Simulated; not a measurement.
CaF2

The calculation's input:

```
crystal:
  lattice:
    - [0.0, 2.73125, 2.73125]
    - [2.73125, 0.0, 2.73125]
    - [2.73125, 2.73125, 0.0]
  atoms:
    - { symbol: Ca, position: [0.0, 0.0, 0.0] }
    - { symbol: F, position: [0.2980549199, 0.2980549199, 0.2019450801] }
    - { symbol: F, position: [0.7980549199, 0.7980549199, 0.7019450801] }
basis:
  ecutwfc: 420
kpoints:
  mp_grid: { grid: [8, 8, 8] }
hamiltonian:
  xc: pbe
scf:
  occupations: { method: gaussian, width: 0.05 }
output:
  forces: true
  stress: true
  eigenvalues: true
  write_density: true
  write_potential: true
  elf: true
  volumetric_format: npy
```

Launched as:

```sh
dft run input.yaml --threads 1 --pin off --max-ram 2560MiB --backend cpu --events-out ev --progress --plain --runs-dir out
```

Below, planes, directions and counts refer to the conventional cell (a = 3.86 Å, b = 3.86 Å, c = 5.46 Å, α = 90.00°, β = 90.00°, γ = 90.00°).

Space group I4mm; changed on purpose from its base cell (all F atoms moved +0.263 Å, as atom 2 along Cartesian [0 0 1]); not relaxed (largest force 1.2 eV/Å); computed pressure about 5 GPa in this cell.

Theory: DFT PBE, scalar-relativistic, plane waves, PAW.

> What can the converged valence pseudo-density and electron localisation function tell about the bonding?

Ca–F (2.22 Å): ρ at the midpoint is about 0.32 e/Å³; the ELF peaks at about 0.80 in the valence shell of F, 0.6 Å from its nucleus, and drops to about 0.05 between the two atoms; a closed-shell, largely ionic contact.
Ca–F (2.53 Å): the density is about 0.15 e/Å³ at the midpoint; the ELF is about 0.05 at the midpoint (an ionic contact with no shared pair).

> Does the calculation give a band gap?

It is gapped, with a Kohn–Sham gap of 7.2 eV on the k-point mesh (the band edges may lie off the mesh, which would make the gap smaller).

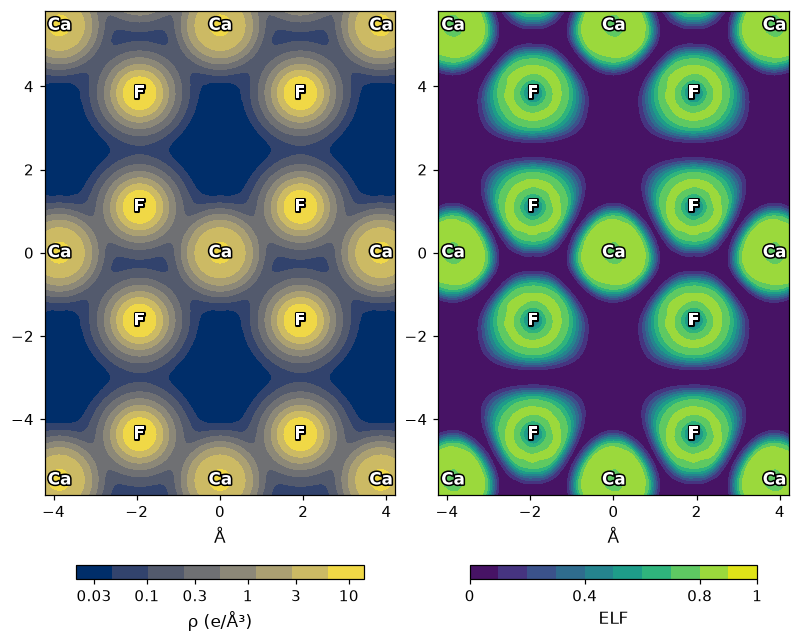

Computed valence pseudo-density and electron localisation function on the (010) plane of the conventional cell, in this order. 

In a PAW calculation such maps are meaningful between the atoms, not at the nuclei.

Cost: the PBE single point behind this (3 atoms in its input) took 4.8 s of wall time on one thread of Arm Neoverse V1, with a peak memory of 0.32 GiB. The host was shared, so the time is rough. The program was a development build.
